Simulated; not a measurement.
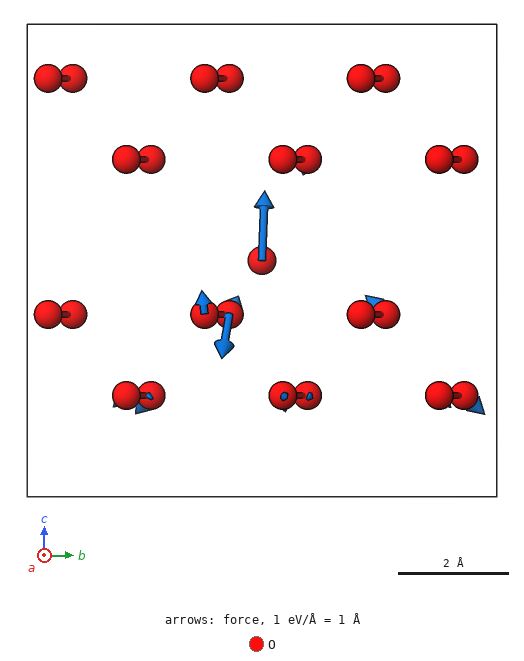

Starting geometry of a defect cell of composition O with the computed forces as blue arrows. The picture is a ball-and-stick view of the cell of the calculation (origin shifted), seen along the a axis.

Case: O interstitial, charge +0, atoms relaxed at the host's cell.

Method: DFT PBE+D3(BJ), scalar-relativistic, plane waves, PAW. (plane-wave cutoff 420 eV; k-point mesh 2 × 2 × 2; occupations gaussian; smearing width 0.01 eV; no spin polarisation; atoms relaxed in a fixed cell; force threshold 0.025 eV/Å; at most 45 steps)

Is this structure relaxed? If not, where do the atoms go?

It isn't relaxed: the largest force vector, on an O atom, is 1.33 eV/Å. The final displacements follow the starting forces only in part (cosine between the two patterns 0.48). An O atom moves most: 0.99 Å roughly along [−2 0 3]. The lattice vectors keep their values. Among the contacts that change: O–O 2.119 → 1.292 Å, O–O 1.215 → 1.309 Å, O–O 1.215 → 1.209 Å. New near contacts form: O–O (2.12 → 1.29 Å). Over 15 geometry steps the energy falls by 2.212 eV per cell of the calculation. The largest force component goes from 1.3 to 0.017 eV/Å.

Cost: the PBE+D3(BJ) relaxation behind this (49 atoms in its input) took 9 min of wall time on 4 threads of Arm Neoverse V1, with a peak memory of 2.7 GiB. The command was `dft run input.yaml --threads 4 --pin off --max-ram 6144MiB --backend cpu --events-out ev --progress --plain --runs-dir out`. The machine was shared with other jobs. The program was a development build.
